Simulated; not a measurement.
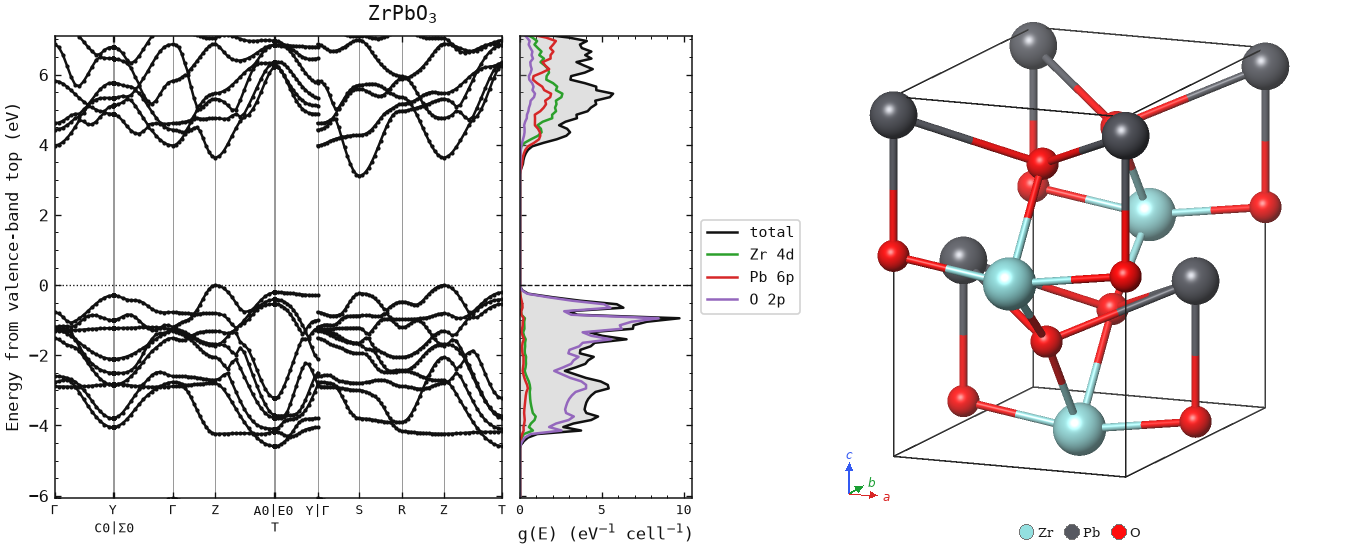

Band structure and density of states of ZrPbO3, space group Amm2 (No. 38), 5 atoms in the cell, beside the structure. Computed with an electronic-structure code: DFT r2SCAN, scalar-relativistic, plane waves, PAW, no spin polarisation, 6×6×6 k mesh. Energies are counted from the top of the valence band. The partial curves are projected on Löwdin-orthogonalised atomic shells.

A wide-gap semiconductor or insulator. The gap along this path is 3.11 eV and indirect, from the valence-band top at Z to the conduction-band bottom at S; the smallest direct gap is 3.35 eV, at S. The top valence level at Z is a single band, not degenerate (spin aside). The top valence band spans 1.1 eV and the lowest conduction band 3.1 eV. The direct gaps are 6.46 eV at T, 4.75 eV at Γ and 5.17 eV at Y.

Spin-orbit coupling is left out, which matters for Pb.

Cost: the r2SCAN single point behind this (5 atoms in its input) took 64 s of wall time on 2 threads of Arm Neoverse V2, with a peak memory of 0.65 GiB. The host was shared, so the time is rough. The program was a development build.
